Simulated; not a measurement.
Input of the run:

```
crystal:
  lattice:
    - [-3.0261891425, 3.0261891425, 2.4416171527]
    - [3.0261891425, -3.0261891425, 2.4416171527]
    - [3.0261891425, 3.0261891425, -2.4416171527]
  atoms:
    - { symbol: Al, position: [0.6587211746, 0.1587211746, 0.8174423491] }
    - { symbol: Al, position: [0.1587211746, 0.3412788254, 0.5] }
    - { symbol: Al, position: [0.3412788254, 0.8412788254, 0.1825576509] }
    - { symbol: Al, position: [0.8412788254, 0.6587211746, 0.5] }
    - { symbol: Cu, position: [0.25, 0.25, 0.0] }
    - { symbol: Cu, position: [0.75, 0.75, 0.0] }
basis:
  ecutwfc: 420
kpoints:
  mp_grid: { grid: [10, 10, 10] }
  band_path:
    path:
      - [[0.0, 0.0, 0.0], [0.0, 0.0, 0.5], [-0.5, 0.5, 0.5], [0.0, 0.0, 0.0], [0.41274326, 0.41274326, -0.41274326]]
      - [[-0.41274326, 0.58725674, 0.41274326], [-0.5, 0.5, 0.5]]
      - [[0.0, 0.0, 0.5], [0.25, 0.25, 0.25], [0.0, 0.5, 0.0], [0.0, 0.0, 0.0]]
    npoints: 14
hamiltonian:
  xc: pbesol
scf:
  occupations: { method: gaussian, width: 0.1 }
  n_extra_bands: 15
output:
  forces: true
  stress: true
  eigenvalues: true
  populations: true
  dos: { projected: true, de: 0.02, nscf_kmesh: { grid: [12, 12, 12] } }
  bader: true
  write_density: true
  write_potential: true
  elf: true
  volumetric_format: npy
```

Launched with:
```bash
dft run input.yaml --threads 1 --pin off --max-ram 2560MiB --backend cpu --events-out ev --progress --plain --runs-dir out
```

What does the calculation give for the electronic structure? The path is Γ–X–M–Γ–Z|Z0–M|X–P–N–Γ.

A metal: 5 bands cross the Fermi level along this path. Bands cross the Fermi level on Γ–X, X–M, M–Γ, Γ–Z, X–P, P–N and N–Γ, and not on Z0–M. At Γ the nearest levels lie 0.33 eV below and 0.10 eV above the Fermi level. The density of states at the Fermi level is about 2 per eV and cell (mean within 0.25 eV), or 0.33 per atom.

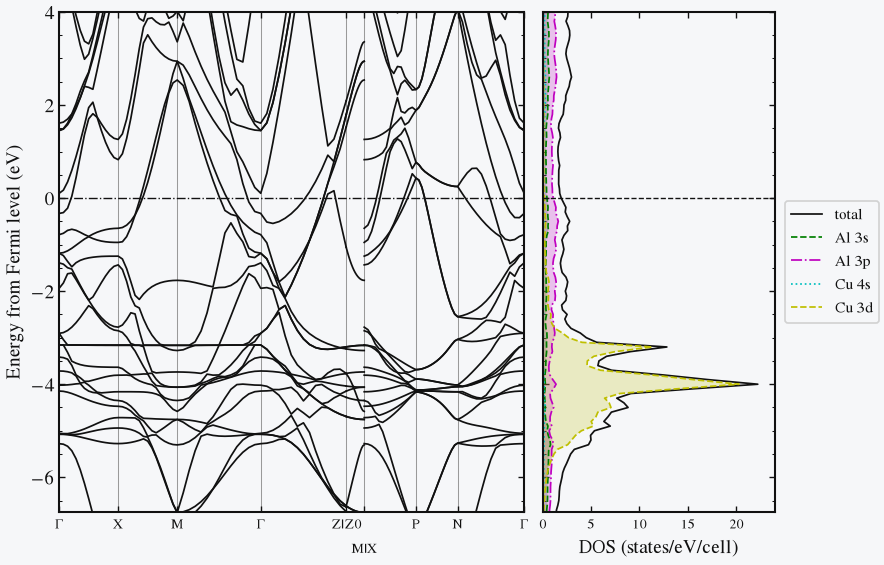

Band structure and density of states. Energies are counted from the Fermi level. The partial curves are projected on Löwdin-orthogonalised atomic shells.

The PBEsol single point behind this (6 atoms in its input) took 86 s (wall time) on one thread of Intel Xeon Platinum 8488C (Sapphire Rapids), with a peak memory of 0.66 GiB. The host was shared, so the time is rough. The program was a development build.
